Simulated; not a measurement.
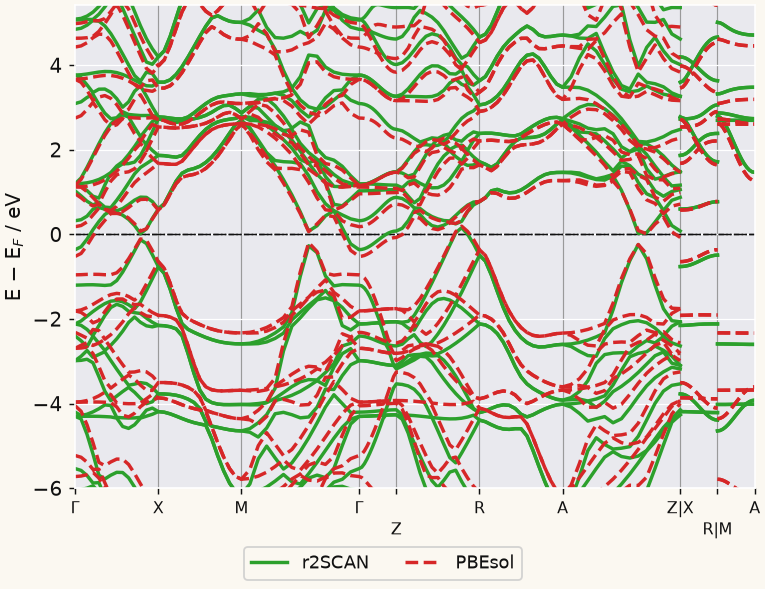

Band structures of ZrGeSe, space group P4/nmm (No. 129), 6 atoms in the cell (a = 3.690 Å, c = 8.240 Å (tetragonal axes)), by two methods on the same cell. Each is counted from its own Fermi level.

What changes from one method to the other?

Answer. Both give a metal. Levels within 1 eV of the Fermi level in either run differ by 0.09 eV on average and by 0.25 eV at most (between M and Γ). Filled levels 1 to 5 eV under it lie 0.27 eV higher on average in PBEsol than in r2SCAN.

Settings. r2SCAN: built-in PAW, no spin polarisation, no spin-orbit coupling, 5×5×3 k mesh, 500 eV cutoff, Fermi-Dirac smearing of 0.05 eV. PBEsol: built-in PAW, no spin polarisation, no spin-orbit coupling, 7×7×4 k mesh, 420 eV cutoff, Fermi-Dirac smearing of 0.05 eV.

Bands are joined in order of energy. The cell is at 4 GPa in r2SCAN and −0 GPa in PBEsol. Spin-orbit coupling is left out, which matters for Se. The PAW data sets were made with another functional. The k mesh is thin for a metal, so its Fermi level is uncertain.

Wall times with 6 atoms in the input: r2SCAN band structure, 20 s on 2 threads of Intel Xeon Platinum 8259CL (Skylake/Cascade Lake); PBEsol band structure, 27 s on 2 threads of Arm Neoverse V2. The times give a sense of scale, and aren't a controlled comparison. The hosts were shared with other jobs. The program was a development build.
